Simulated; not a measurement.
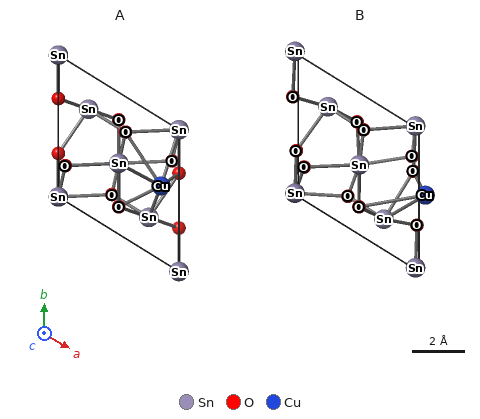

Two geometries of a defect cell of composition CuSn$_{4}$O$_{8}$ (cell charge +1), drawn at one scale. One is the start of a relaxation, the other its converged end. The picture is a ball-and-stick view of the cell of the calculation, seen along the c axis.

Level of theory: DFT PBE, scalar-relativistic, plane waves, PAW. (plane-wave cutoff 420 eV; k-point mesh 3 × 3 × 3; occupations gaussian; smearing width 0.02 eV; no spin polarisation; atoms relaxed in a fixed cell; force threshold 0.02 eV/Å; at most 60 steps)

Which of the two is the end point?

Answer. Structure B is the relaxed one. Case: Cu interstitial, charge +1, atoms relaxed. Over 9 geometry steps the energy falls by 6.116 eV per cell of the calculation. Largest force component: 17 eV/Å at the start, 0.005 eV/Å at the end. The atom that moves furthest is the Cu atom (1.09 Å roughly along [3 1 2]). Largest moves by element: Cu 1.09 Å, Sn 0.27 Å, O 0.23 Å. The lattice vectors keep their values. Near-neighbour distances that change, for instance: Cu–O 3.227 → 2.149 Å, Cu–O 2.517 → 3.526 Å, Cu–Sn 1.870 → 2.663 Å, Cu–O 1.869 → 2.627 Å. Bond angles that change, for instance: Sn–Cu–O 171.6° → 121.1°, O–Cu–O 115.3° → 157.9°, Sn–O–Cu 150.0° → 114.0°.

Limits of the set-up: the periodic images lie only 5.8 Å apart, so the values are limited by the cell's size; the cell is charged, on a uniform background, and energies carry no finite-size correction.

Cost: the PBE relaxation behind this (13 atoms in its input) took 90 s (wall time) on 4 threads of Arm Neoverse V1, with a peak memory of 0.64 GiB. Command: `dft run input.yaml --threads 4 --pin off --max-ram 10240MiB --backend cpu --events-out ev --progress --plain --runs-dir out`. The host was shared, and the program was a development build.
